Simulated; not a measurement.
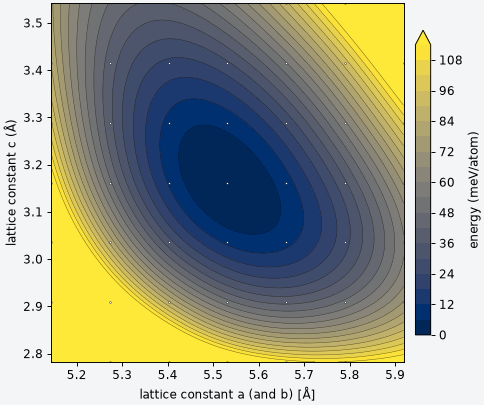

Energy landscape of GaSb (I-4m2, No. 119; 2 atoms in the cell). The energy is mapped over the lattice constants a and c of the conventional cell. Coordinates scanned: (1) lattice constant a (and b); (2) lattice constant c. Nothing is relaxed (symmetry fixes all fractional coordinates). The scan uses a 7 × 7 grid. Energies: meV/atom, counted from the lowest grid point. Level of theory: DFT PBE, scalar-relativistic, plane waves, PAW. Settings: cutoff 420 eV, k-mesh 16×16×16, gaussian smearing 0.15 eV, no spin polarisation.

The picture shows filled contours, dots at the grid points, one colour for all values above the top of the scale. Between grid points the surface is interpolated. 

Question: Summarise what can be read from the map.

Answer: The lowest grid point is at lattice constant a (and b) = 5.531 Å, lattice constant c = 3.162 Å. No other kind of well shows on this grid. The highest grid point, lattice constant a (and b) = 5.144 Å, lattice constant c = 2.783 Å, lies 384 meV/atom above the lowest. Round the minimum the valley is somewhat tilted: raising lattice constant a (and b) shifts the best value of lattice constant c downwards (coupling k₁₂/√(k₁₁k₂₂) about 0.5).

The whole map (49 points run) took 7.1 min on 1 thread of AMD EPYC 9R45 96-Core Processor (Zen 5), on a shared host.
